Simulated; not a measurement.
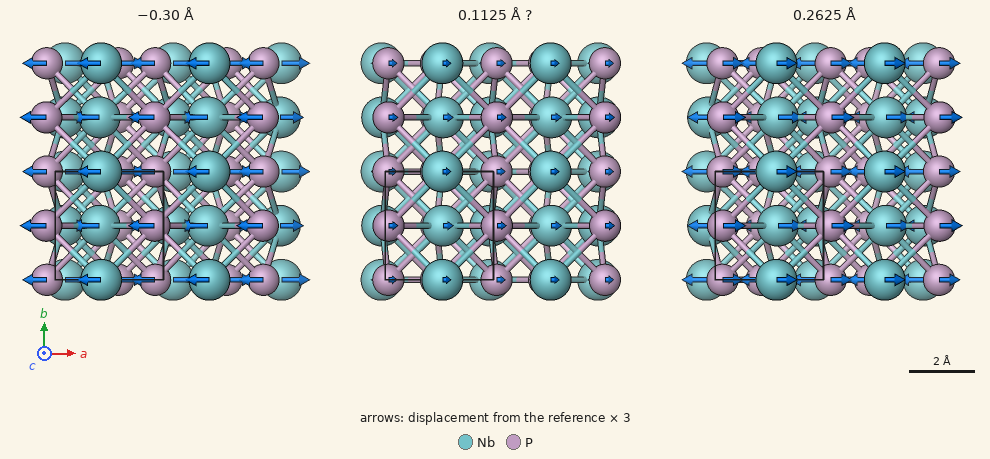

Crystalline NbP (I4_1md): a normal mode of wave vector (1/2, 1/2, 1/2) of the primitive cell, folded into a doubled cell, (one arbitrary combination within a set of 2 degenerate modes) is frozen in with the cell fixed, the amplitude being the largest displacement of an atom. A ball-and-stick model of the cell of the calculation, repeated 2 × 2 × 1 with one cell outlined, seen along the c axis. Blue arrows: displacements from the reference.

These are results of an electronic-structure code, DFT PBE, scalar-relativistic, plane waves, PAW, not measurements. (plane-wave cutoff 420 eV; k-point mesh 14 × 14 × 4; occupations gaussian; smearing width 0.15 eV; no spin polarisation). Energies (free energies at the smearing named) are counted from the relaxed crystal.

```json
{"largest displacement (Å)": "−0.3000", "ΔE (meV/cell)": "601"}
{"largest displacement (Å)": "−0.1500", "ΔE (meV/cell)": "152"}
{"largest displacement (Å)": "0.0000", "ΔE (meV/cell)": "0"}
{"largest displacement (Å)": "0.0375", "ΔE (meV/cell)": "10"}
{"largest displacement (Å)": "0.0750", "ΔE (meV/cell)": "38"}
{"largest displacement (Å)": "0.1125", "ΔE (meV/cell)": "?"}
{"largest displacement (Å)": "0.1875", "ΔE (meV/cell)": "238"}
{"largest displacement (Å)": "0.2250", "ΔE (meV/cell)": "342"}
{"largest displacement (Å)": "0.2625", "ΔE (meV/cell)": "463"}
```

Fill in the missing row.

Answer. A straight line between the two neighbours gives 105 meV/cell. A cubic through the four nearest rows (0.0375, 0.0750, 0.1875, 0.2250) gives, with Lagrange weights, (−0.3000)(10) + (1.0000)(38) + (0.5000)(238) + (−0.2000)(342) = 86 meV/cell. The calculation gives 86 meV/cell, so the cubic is right to the digits shown and the straight line 19 meV/cell too high, as the curve bends upwards here.

The whole profile:

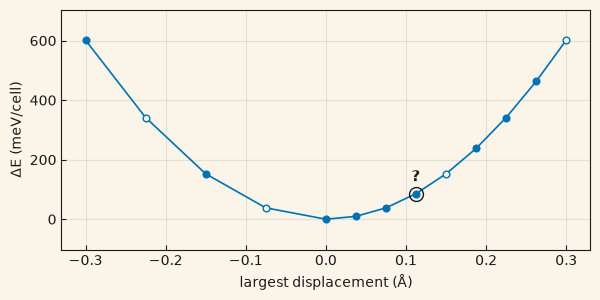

Wall-clock times, where recorded: PBE single point (8 runs, 8 atoms), 6.2 to 14 s each; PBE phonon run, 82 s. They ran on 2 threads of AMD EPYC 9R45 (Zen 5). Launch command: `dft run input.yaml --threads 2 --pin off --max-ram 5120MiB --backend cpu --events-out ev --progress --plain --runs-dir out`. The times give a sense of scale, and aren't a controlled comparison. The hosts were shared with other jobs. The program was a development build.
